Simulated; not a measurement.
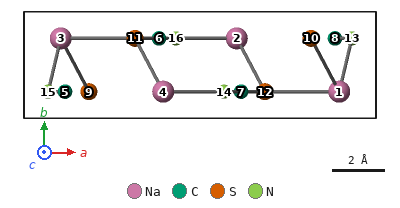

Starting structure of a crystal of NaCSN (built on the database structure type). The picture is a ball-and-stick view of the cell of the calculation, seen along the c axis.

Computed with DFT, r2SCAN, plane waves, PAW.

Input file:
```yaml
crystal:
  lattice:
    - [13.6207197312, 0.0, 0.0]
    - [0.0, 4.1231594587, 0.0]
    - [0.0, 0.0, 5.7053375385]
  atoms:
    - { symbol: Na, position: [0.8955570242, 0.25, 0.5726353337] }
    - { symbol: Na, position: [0.6044429758, 0.75, 0.0726353337] }
    - { symbol: Na, position: [0.1044429758, 0.75, 0.4273646663] }
    - { symbol: Na, position: [0.3955570242, 0.25, 0.9273646663] }
    - { symbol: C, position: [0.1166195196, 0.25, 0.8635436643] }
    - { symbol: C, position: [0.3833804804, 0.75, 0.3635436643] }
    - { symbol: C, position: [0.6166195196, 0.25, 0.6364563357] }
    - { symbol: C, position: [0.8833804804, 0.75, 0.1364563357] }
    - { symbol: S, position: [0.1844095706, 0.25, 0.1005027693] }
    - { symbol: S, position: [0.8155904294, 0.75, 0.8994972307] }
    - { symbol: S, position: [0.3155904294, 0.75, 0.6005027693] }
    - { symbol: S, position: [0.6844095706, 0.25, 0.3994972307] }
    - { symbol: "N", position: [0.9314451715, 0.75, 0.3100928108] }
    - { symbol: "N", position: [0.5685548285, 0.25, 0.8100928108] }
    - { symbol: "N", position: [0.0685548285, 0.25, 0.6899071892] }
    - { symbol: "N", position: [0.4314451715, 0.75, 0.1899071892] }
kpoints:
  mp_grid: { grid: [2, 6, 4] }
hamiltonian:
  xc: r2scan
scf:
  occupations: { method: fermi_dirac, width: 0.02 }
relax:
  f_tol: 0.005
  cell: {}
output:
  write_density: true
  write_potential: true
  elf: true
  volumetric_format: npy
```

Q: What does the optimiser find from here?

A: Over 7 accepted moves (8 points after the start) the energy falls by 5.0 meV per atom. Largest force component: 0.67 eV/Å at the start, 0.0027 eV/Å at the end. Pressure: −1.89 GPa at the start and 0.00 GPa at the end. The SCF was repeated once at an unchanged geometry on a basis and grid sized afresh for the cell, which shifted the energy by 0.2 meV per atom at most. The largest moves relative to the cell, 0.078 Å, are those of 12 atoms (Na1, Na2, Na3, Na4 and others). Na4 goes along +c. By element the largest moves are Na 0.078 Å, N 0.077 Å, S 0.077 Å, C 0.074 Å. Cell: a 13.621 → 13.344 Å (−2.0 %), b 4.123 → 4.019 Å (−2.5 %), c 5.705 → 5.611 Å (−1.7 %). Volume −6.1 %. Near-neighbour distances that change, for instance: Na1–S12 3.041 → 2.964 Å, Na1–S10 2.986 → 2.927 Å, Na1–N13 2.595 → 2.540 Å, Na1–N15 2.450 → 2.415 Å. Among the angles between lasting bonds that change: Na2–N16–C6 139.3° → 143.5°, S9–Na4–N14 176.9° → 179.6°, S11–Na4–N14 100.4° → 97.9°. The space group stays Pnma (No. 62).

After the run, drawn alike:

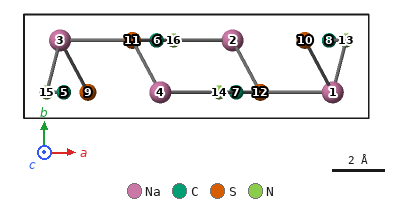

Timing: the r2SCAN relaxation behind this (16 atoms in its input) took 74 s of wall time on one NVIDIA H100 GPU, with 2 threads of AMD EPYC 7R13 (Zen 3). The host was shared, and the program was a development build.
